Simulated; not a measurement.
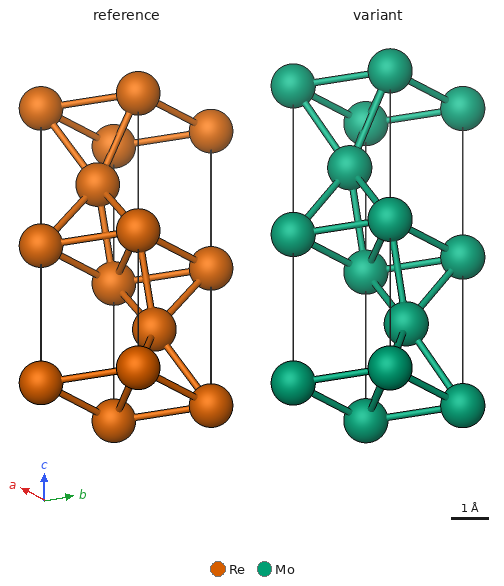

Left: a crystal of Re (set up in P6_3/mmc). Right: the same structure after one change, at the same scale. Style: ball-and-stick. Shown: the cell of the calculation, from a free direction.

Level of theory: DFT PBE, scalar-relativistic, plane waves, PAW. (plane-wave cutoff 420 eV; k-point mesh 18 × 18 × 6; occupations gaussian; smearing width 0.1 eV; no spin polarisation)

What distinguishes the right structure from the left one?

Every rhenium atom is replaced by molybdenum, which gives Mo. Cell and atoms are relaxed again (to zero pressure within 0.1 GPa, forces under 0.01 eV/Å).

What does the change do?

The volume per atom goes from 14.94 to 16.08 Å³. The drawn cell changes as follows: a = b 2.777 → 2.769 Å (−0.3 %), c 8.951 → 9.688 Å (+8.2 %); the volume changes by +7.6 %. The space group stays P6_3/mmc (No. 194).

Of two of the runs behind this (PBE cell relaxation; inputs of 4 atoms), the shorter took 87 s of wall time and the longer 2.6 min, on one thread of AMD EPYC 7R43 (Zen 3) or Arm Neoverse V1. The hosts were shared, and the program was a development build.
